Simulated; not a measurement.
LaN

```cif
data_structure
_symmetry_space_group_name_H-M 'P 1'
_symmetry_Int_Tables_number 1
_cell_length_a 4.1362
_cell_length_b 4.1362
_cell_length_c 5.9226
_cell_angle_alpha 90.000
_cell_angle_beta 90.000
_cell_angle_gamma 120.000
_cell_volume 87.75
loop_
_atom_site_label
_atom_site_type_symbol
_atom_site_fract_x
_atom_site_fract_y
_atom_site_fract_z
_atom_site_occupancy
La1 La 0.66667 0.33333 0.49755 1
La2 La 0.33333 0.66667 0.99755 1
N1 N 0.66667 0.33333 0.91245 1
N2 N 0.33333 0.66667 0.41245 1
```

Space group P6₃mc; a cell that goes back to a database of computed crystals (as listed there, or changed since), not necessarily the ambient phase; computed pressure about −5 GPa in this cell.

The calculation used an electronic-structure code, Kohn-Sham DFT of a periodic cell, LDA, built-in PAW.

In a PAW calculation such maps are meaningful between the atoms, not at the nuclei.

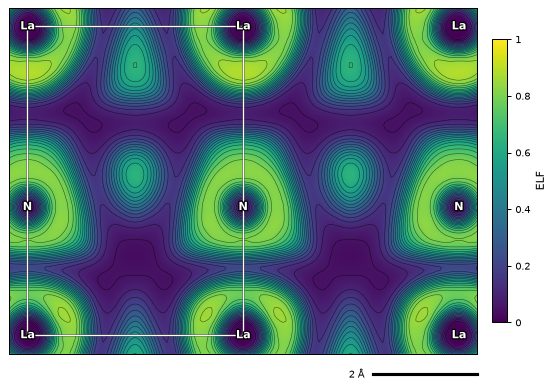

Figure 1. ELF on the (100) plane of the conventional cell.

> What does the map show?

- The section cuts through La and N sites.
- La–N (2.46 Å): the ELF is about 0.25 at the midpoint; a largely ionic contact.
- The features right at La lie inside the PAW spheres, where the map follows smoothed inner orbitals and isn't to be read closely.

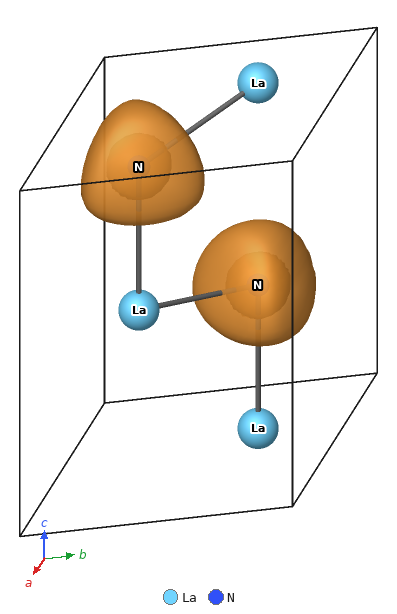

Figure 2. Isosurface of the electron localisation function at 0.75 (orange), seen at an oblique angle. Only the valence region is drawn (cores and ρ < 0.01 e/Å³ removed). Sticks mark near contacts.

> What do the ELF domains correspond to?

At this value the surface marks out two regions wrapped around N (the valence shell of each), counted in one cell of 4 atoms. Regions shared between cells count once.


La–N (2.44 Å): the ELF peaks at about 0.80 in the valence shell of N, 0.6 Å from its nucleus, and drops to about 0.25 between the two atoms: a largely ionic contact.

> Does the calculation make it a metal, or give it a gap?

It is gapped, with a Kohn–Sham gap of 0.99 eV at the computed k-points, an upper bound to the gap of this method.

Run time: a run of the LDA single point behind this (4 atoms in its input) took 4.4 s of wall time on 2 threads of Arm Neoverse V1, with a peak memory of 0.33 GiB. The command was `dft run input.yaml --threads 2 --pin off --max-ram 5632MiB --backend cpu --events-out ev --progress --plain --runs-dir out`. The host was shared with other jobs. The program was a development build.
